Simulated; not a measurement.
**Run report: Rb₃HCl₃, geometry relaxation (part 3 of 3)**

The same run, continued: Rb₃HCl₃ (slab, 7 atoms in the cell); DFT PBEsol, scalar-relativistic, plane waves, PAW, spin-polarised; cutoff 420 eV, 6×6×1 k-mesh, Gaussian smearing of 0.05 eV, collinear spins. The structure derives from an entry of the Crystallography Open Database. The input holds or restrains some coordinates. It belongs to a series of runs on one base structure; here: H put at a hollow Cl-Cl site.

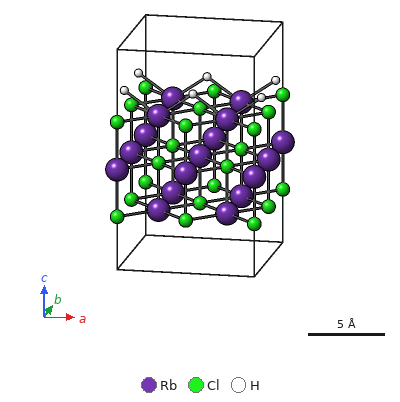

Fig. 1: The geometry at step 4 of the log (ball-and-stick view of the 2 × 2 repeat of the cell, with the vacuum cut short, seen slightly off an axis).

Output, continued
```
--- Forces (eV/Å), atoms counted from 1 ---
  atom   1  Rb     0.00000000     0.00000000     0.01629678
  atom   2  Cl     0.00000000     0.00000000    -0.01892832
  atom   3  Rb     0.00000000     0.00000000     0.00088664
  atom   4  Cl     0.00000000     0.00000000     0.00166168
  atom   5  Rb     0.00000000     0.00000000    -0.00692132
  atom   6  Cl     0.00000000     0.00000000     0.00380071
  atom   7  H      0.00000000     0.00000000     0.00319731
  max |Σ_I F_I| component: 6.51e-6 eV/Å
--- Band table (eV; the first three rows and the last of 32) ---
  k-point 0 ↑: bands = ["-27.5491", "-27.4417", "-27.2538", "-15.4948", "-15.3476", "-15.2586", "-11.7645", "-11.6355", "-11.6293", "-11.6293", "-11.5420", "-11.5336", "-11.3749", "-11.3746", "-11.3584", "-4.7169", "-3.9183", "-3.6176", "-3.5763", "-3.5738", "-3.4860", "-3.4262", "-3.3871", "-3.3858", "-3.1326", "1.5625", "2.3253", "2.5023", "2.8656", "3.0183", "3.2634", "3.6369"]
  k-point 1 ↑: bands = ["-27.5476", "-27.4401", "-27.2523", "-15.5086", "-15.3621", "-15.2757", "-11.7550", "-11.6307", "-11.6189", "-11.6090", "-11.5310", "-11.5145", "-11.3664", "-11.3611", "-11.3595", "-4.7840", "-3.9425", "-3.8155", "-3.6642", "-3.6462", "-3.5685", "-3.5208", "-3.5020", "-3.4634", "-3.0445", "1.8828", "2.5796", "2.7534", "3.1624", "3.2863", "3.5134", "3.8499"]
  k-point 2 ↑: bands = ["-27.5446", "-27.4371", "-27.2493", "-15.5361", "-15.3911", "-15.3096", "-11.7358", "-11.6196", "-11.5979", "-11.5683", "-11.5087", "-11.4748", "-11.3669", "-11.3494", "-11.3292", "-4.9808", "-4.1470", "-4.0262", "-3.8014", "-3.7867", "-3.7029", "-3.6477", "-3.6118", "-3.5345", "-3.0764", "2.6045", "3.1087", "3.4418", "3.8647", "3.9546", "4.0525", "4.1443"]
  k-point 15 ↓: bands = ["-27.5381", "-27.4220", "-27.2422", "-15.4667", "-15.2455", "-15.2244", "-11.7693", "-11.7692", "-11.7101", "-11.6897", "-11.6711", "-11.5750", "-11.5059", "-11.5045", "-11.3568", "-3.8142", "-3.7725", "-3.7635", "-3.6675", "-3.6134", "-3.5771", "-3.5479", "-3.5274", "-3.4140", "0.1571", "2.9637", "3.1178", "3.9538", "4.2320", "4.3630", "4.6310", "4.8243"]
--- Relaxed structure (6 steps of the walk, 6 accepted, 0 SCFs on fresh bases) ---
  F+E_penalty+E_count = -12858.07399848 eV   max|allowed force component| = 6.921e-3 eV/Å
  atoms:
    - { symbol: Rb, position: [0.5000000000000001, 0.5000000000000001, 0.3327070612] }
    - { symbol: Cl, position: [0.0, 0.0, 0.3327070612] }
    - { symbol: Rb, position: [0.0, 0.0, 0.45974923321732186] }
    - { symbol: Cl, position: [0.5000000000000001, 0.5000000000000001, 0.4593993902042176] }
    - { symbol: Rb, position: [0.5000000000000001, 0.5000000000000001, 0.5864690425566413] }
    - { symbol: Cl, position: [0.0, 0.0, 0.5874385480519353] }
    - { symbol: H, position: [1.0000000000000002, 0.5000000000000001, 0.6576928277164334] }
--- Löwdin populations: 7 sites ---
  site symbol       q [e]    m [muB]
     0     Rb      8.1874     0.0000
     1     Cl      7.7406     0.0001
     2     Rb      8.2308     0.0005
     3     Cl      7.7145     0.0010
     4     Rb      8.2084     0.0201
     5     Cl      7.6976     0.0708
     6      H      1.0236     0.9033
  spilling = 0.004024 (of n_electrons = 49.000000)
```

File populations.tsv
```
# site	symbol	l	j	q_up	q_dn
# orbitals = lowdin
# n_electrons = 49.000000
# spilling = 0.004024
0	Rb	0_4S	-	0.992738	0.992739
0	Rb	0_5S	-	0.108174	0.108142
0	Rb	1_4P	-	2.992815	2.992813
1	Cl	0_3S	-	0.961945	0.961940
1	Cl	1_3P	-	2.908399	2.908316
2	Rb	0_4S	-	0.989748	0.989653
2	Rb	0_5S	-	0.135596	0.135456
2	Rb	1_4P	-	2.990295	2.990032
3	Cl	0_3S	-	0.956885	0.956782
3	Cl	1_3P	-	2.900849	2.899986
4	Rb	0_4S	-	0.992523	0.991731
4	Rb	0_5S	-	0.128124	0.112961
4	Rb	1_4P	-	2.993611	2.989439
5	Cl	0_3S	-	0.965311	0.961080
5	Cl	1_3P	-	2.918867	2.852293
6	H	0_1S	-	0.963436	0.060148
```

Trajectory as extended XYZ (Å, eV, eV/Å), 6 frames, from step=1 to step=6
```
7
Lattice="4.6301 0.0000 0.0000 0.0000 4.6301 0.0000 0.0000 0.0000 25.5480" Properties=species:S:1:pos:R:3:forces:R:3 step=1 energy=-12857.97071
Rb    2.3151    2.3151    8.5000    0.0000   0.0000   0.0192
Cl    0.0000    0.0000    8.5000    0.0000   0.0000  -0.0182
Rb    0.0000    0.0000   11.7468    0.0000   0.0000  -0.0140
Cl    2.3151    2.3151   11.7400    0.0000   0.0000  -0.0147
Rb    2.3151    2.3151   14.9771    0.0000   0.0000  -0.1427
Cl    0.0000    0.0000   14.9991    0.0000   0.0000  -0.1249
H     4.6301    2.3151   15.9591    0.0000   0.0000   0.2953
7
Lattice="4.6301 0.0000 0.0000 0.0000 4.6301 0.0000 0.0000 0.0000 25.5480" Properties=species:S:1:pos:R:3:forces:R:3 step=2 energy=-12858.02249
Rb    2.3151    2.3151    8.5000    0.0000   0.0000   0.0059
Cl    0.0000    0.0000    8.5000    0.0000   0.0000  -0.0268
Rb    0.0000    0.0000   11.7354    0.0000   0.0000  -0.0083
Cl    2.3151    2.3151   11.7254    0.0000   0.0000  -0.0105
Rb    2.3151    2.3151   14.9519    0.0000   0.0000  -0.0814
Cl    0.0000    0.0000   14.9836    0.0000   0.0000  -0.0740
H     4.6301    2.3151   16.1513    0.0000   0.0000   0.1951
7
Lattice="4.6301 0.0000 0.0000 0.0000 4.6301 0.0000 0.0000 0.0000 25.5480" Properties=species:S:1:pos:R:3:forces:R:3 step=3 energy=-12858.05429
Rb    2.3151    2.3151    8.5000    0.0000   0.0000  -0.0109
Cl    0.0000    0.0000    8.5000    0.0000   0.0000  -0.0390
Rb    0.0000    0.0000   11.7209    0.0000   0.0000  -0.0063
Cl    2.3151    2.3151   11.7083    0.0000   0.0000  -0.0068
Rb    2.3151    2.3151   14.9190    0.0000   0.0000  -0.0162
Cl    0.0000    0.0000   14.9560    0.0000   0.0000  -0.0229
H     4.6301    2.3151   16.3466    0.0000   0.0000   0.1021
7
Lattice="4.6301 0.0000 0.0000 0.0000 4.6301 0.0000 0.0000 0.0000 25.5480" Properties=species:S:1:pos:R:3:forces:R:3 step=4 energy=-12858.06807
Rb    2.3151    2.3151    8.5000    0.0000   0.0000  -0.0100
Cl    0.0000    0.0000    8.5000    0.0000   0.0000  -0.0407
Rb    0.0000    0.0000   11.7194    0.0000   0.0000   0.0028
Cl    2.3151    2.3151   11.7087    0.0000   0.0000   0.0031
Rb    2.3151    2.3151   14.9303    0.0000   0.0000  -0.0034
Cl    0.0000    0.0000   14.9596    0.0000   0.0000   0.0030
H     4.6301    2.3151   16.5400    0.0000   0.0000   0.0452
7
Lattice="4.6301 0.0000 0.0000 0.0000 4.6301 0.0000 0.0000 0.0000 25.5480" Properties=species:S:1:pos:R:3:forces:R:3 step=5 energy=-12858.07334
Rb    2.3151    2.3151    8.5000    0.0000   0.0000   0.0044
Cl    0.0000    0.0000    8.5000    0.0000   0.0000  -0.0257
Rb    0.0000    0.0000   11.7361    0.0000   0.0000   0.0043
Cl    2.3151    2.3151   11.7237    0.0000   0.0000   0.0059
Rb    2.3151    2.3151   14.9617    0.0000   0.0000   0.0035
Cl    0.0000    0.0000   14.9962    0.0000   0.0000  -0.0054
H     4.6301    2.3151   16.7233    0.0000   0.0000   0.0130
7
Lattice="4.6301 0.0000 0.0000 0.0000 4.6301 0.0000 0.0000 0.0000 25.5480" Properties=species:S:1:pos:R:3:forces:R:3 step=6 energy=-12858.07400
Rb    2.3151    2.3151    8.5000    0.0000   0.0000   0.0163
Cl    0.0000    0.0000    8.5000    0.0000   0.0000  -0.0189
Rb    0.0000    0.0000   11.7457    0.0000   0.0000   0.0009
Cl    2.3151    2.3151   11.7367    0.0000   0.0000   0.0017
Rb    2.3151    2.3151   14.9831    0.0000   0.0000  -0.0069
Cl    0.0000    0.0000   15.0079    0.0000   0.0000   0.0038
H     4.6301    2.3151   16.8027    0.0000   0.0000   0.0032
```

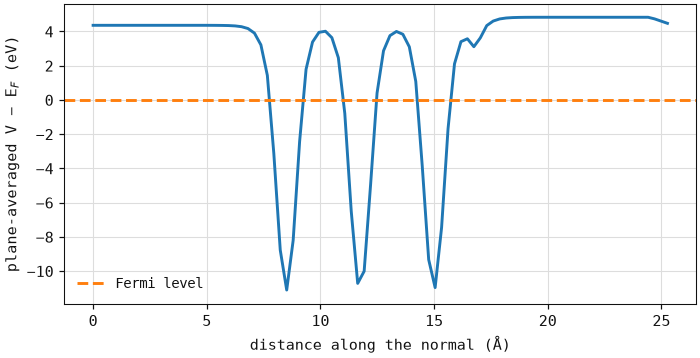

Fig. 2: Plane average of the electrostatic potential energy of an electron across the cell, from the Fermi level. The vacuum level lies 4.83 eV above the Fermi level on the upper side and 4.36 eV on the lower.

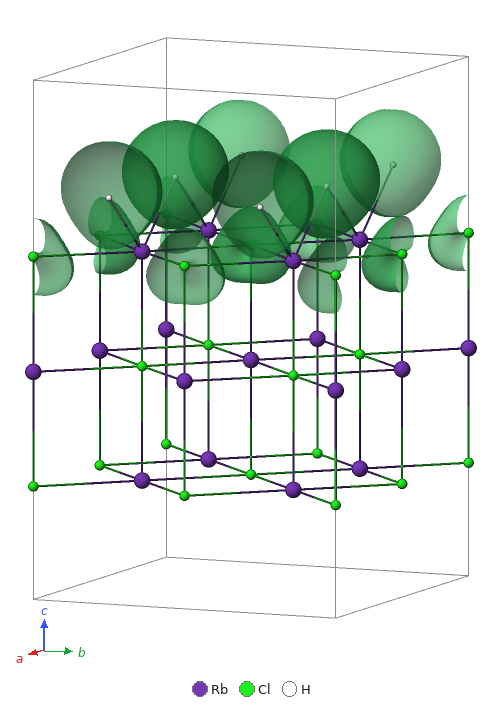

Fig. 3: Isosurface of the spin density (up minus down) at +0.006 e/Å³ (green), seen slightly off an axis. Sticks mark near contacts. The largest spin moments sit on H: +0.8 μB in one cell of 7 atoms: a single local moment. The cell of the calculation (7 atoms) carries 1.0 μB net. The fields are those of the smooth PAW valence density.

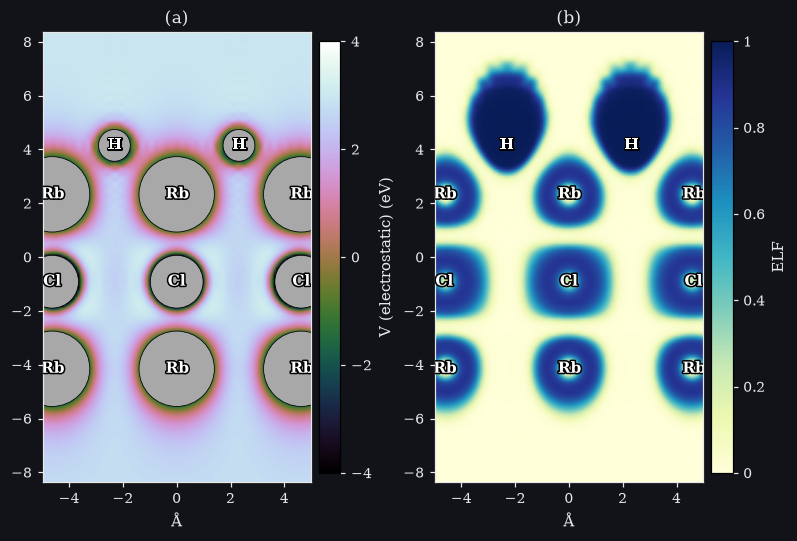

Fig. 4: (a) electrostatic potential energy of an electron; (b) electron localisation function on the (010) plane of the calculation cell, a cut from vacuum to vacuum. Grey discs, where drawn, cover atomic cores. Rb–H (2.94 Å): the ELF climbs to about 1 towards the hydrogen, as it does in any bond to H. Rb–Cl (3.24 Å): the ELF is about 0.05 at the midpoint (two separate closed shells). The strong features right at Rb lie inside the PAW spheres (semicore, d or f shells) and say nothing about bonding.

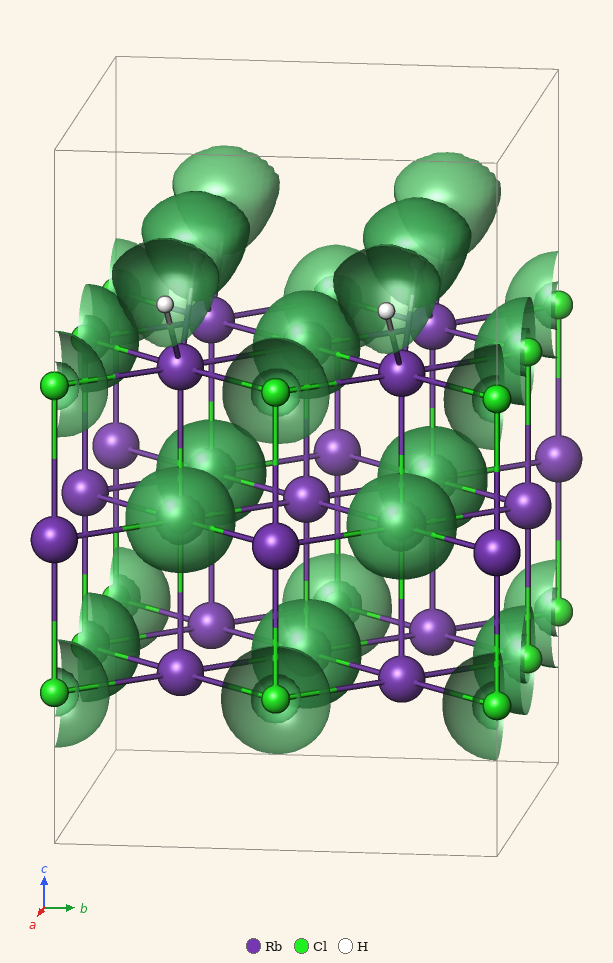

Fig. 5: Isosurface of the ELF at 0.8 (green), seen at an oblique angle. Only the valence region is drawn (cores and ρ < 0.01 e/Å³ removed). Sticks mark near contacts. Profiles from the grid: Rb–H (2.94 Å): the ELF climbs to about 1 towards the hydrogen.

This output came from the following input.

Input
```yaml
crystal:
  lattice:
    - [4.6301352032, 0.0, 0.0]
    - [0.0, 4.6301352032, 0.0]
    - [0.0, 0.0, 25.548]
  atoms:
    - { symbol: Rb, position: [0.5, 0.5, 0.3327070612] }
    - { symbol: Cl, position: [0.0, 0.0, 0.3327070612] }
    - { symbol: Rb, position: [0.0, 0.0, 0.4597932591] }
    - { symbol: Cl, position: [0.5, 0.5, 0.4595255527] }
    - { symbol: Rb, position: [0.5, 0.5, 0.5862354987] }
    - { symbol: Cl, position: [0.0, 0.0, 0.5870950772] }
    - { symbol: H, position: [1.0, 0.5, 0.6246714041], spin: 1.0 }
basis:
  ecutwfc: 420
kpoints:
  mp_grid: { grid: [6, 6, 1] }
hamiltonian:
  xc: pbesol
scf:
  occupations: { method: gaussian, width: 0.05 }
output:
  forces: true
  eigenvalues: true
  populations: true
  write_density: true
  write_potential: true
  elf: true
  volumetric_format: npy
magnetization:
  spin_polarized: true
relax:
  adjacent_minimum: "off"
  f_tol: 0.03
  max_steps: 70
  constraints: [{ sites: [0, 1] }]
efield:
  axis: 3
  dipole_correction: true
  ramp_width: 0.04
```

Launched with:
```bash
dft run input.yaml --threads 1 --pin off --max-ram 3072MiB --backend cpu --events-out ev --progress --plain --runs-dir out
```

Key numbers

| quantity | value |
| --- | --- |
| outcome | converged under the restraints of the input |
| electrons treated | 49 |
| free energy | −12858.0740 eV |
| vacuum level above the Fermi level, top face | 4.83 eV |
| vacuum level above the Fermi level, bottom face | 4.36 eV |
| Fermi energy | −1.726 eV |
| gap on the k-point mesh | 2.63 eV |
| net moment of the cell | 1.00 μB |
| integrated absolute moment | 1.01 μB |
| final volume | 547.70 Å³ |
| vacuum level above the Fermi level (upper face) | 4.83 eV |
| largest force (length of the vector) at the end, held atoms and coordinates included | 0.019 eV/Å |
| hardware | 1 thread of an x86-64 CPU, shared host |
| wall time | 9.6 min |
| peak memory | 0.9 GiB |

Remarks

Warnings of the run: the exchange-correlation potential is rough where the density is thin.
